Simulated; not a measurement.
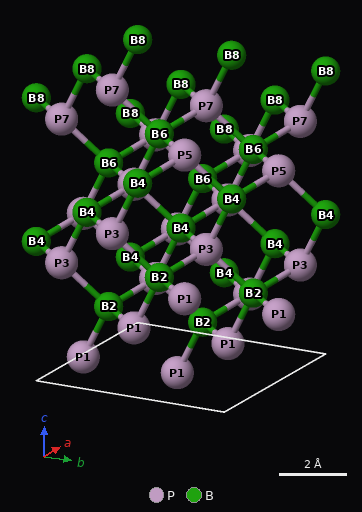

A slab of composition BP (cut from the F-43m phase), before the constrained relaxation. Style: ball-and-stick. Shown: the 2 × 2 repeat of the cell, outlined in the plane, without the vacuum, from a free direction.

Case: clean slab, lower half held. The slab is the (1 0 0) face of BP. 4 atoms are held fixed.

Method: DFT r2SCAN, scalar-relativistic, plane waves, PAW.

Input file:
```yaml
crystal:
  lattice:
    - [3.2078136921, 0.0, 0.0]
    - [0.0, 3.2078136921, 0.0]
    - [0.0, 0.0, 24.9389338506]
  atoms:
    - { symbol: P, position: [0.0, 0.5, 0.3408325332] }
    - { symbol: B, position: [0.5, 0.5, 0.3863089523] }
    - { symbol: P, position: [0.5, 0.0, 0.4317853714] }
    - { symbol: B, position: [0.0, 0.0, 0.4772617905] }
    - { symbol: P, position: [0.0, 0.5, 0.5227382095] }
    - { symbol: B, position: [0.5, 0.5, 0.5682146286] }
    - { symbol: P, position: [0.5, 0.0, 0.6136910477] }
    - { symbol: B, position: [0.0, 0.0, 0.6591674668] }
basis:
  ecutwfc: 500
kpoints:
  mp_grid: { grid: [8, 8, 1] }
hamiltonian:
  xc: r2scan
scf:
  occupations: { method: gaussian, width: 0.05 }
output:
  forces: true
  eigenvalues: true
  write_density: true
  write_potential: true
  elf: true
  volumetric_format: npy
relax:
  adjacent_minimum: "off"
  f_tol: 0.03
  max_steps: 70
  constraints: [{ sites: [0, 1, 2, 3] }]
efield:
  axis: 3
  dipole_correction: true
  ramp_width: 0.04
```

Launched with:
```bash
dft run input.yaml --threads 2 --pin off --max-ram 5120MiB --backend cpu --events-out ev --progress --plain --runs-dir out
```

Predict the outcome.

Answer. After 4 geometry steps the energy has fallen by 0.205 eV per cell of the calculation. The largest force component left free by the constraints goes from 2 to 0.0017 eV/Å. The atom that moves furthest is B8 (0.18 Å along the normal (−c)). Largest moves by element: B 0.18 Å, P 0.03 Å. The cell stays as it was. Near-neighbour distances that change, for instance: P7–B8 1.964 → 1.854 Å, B6–P7 1.964 → 1.989 Å, P5–B6 1.964 → 1.955 Å. Among the angles between lasting bonds that change: B8–P7–B8 109.5° → 119.7°, P7–B8–P7 109.5° → 119.7°, B6–P7–B8 109.5° → 107.3°. Cost: 87 s on 2 threads of Arm Neoverse V2, on a shared host, peak memory 0.95 GiB.

The end point in the same view:

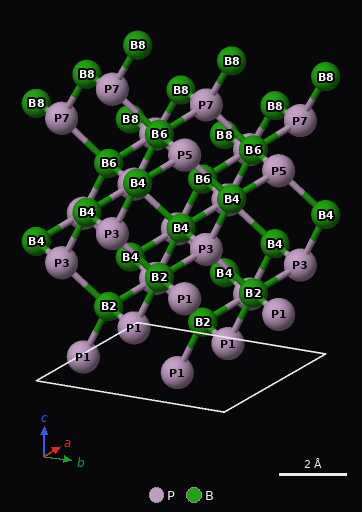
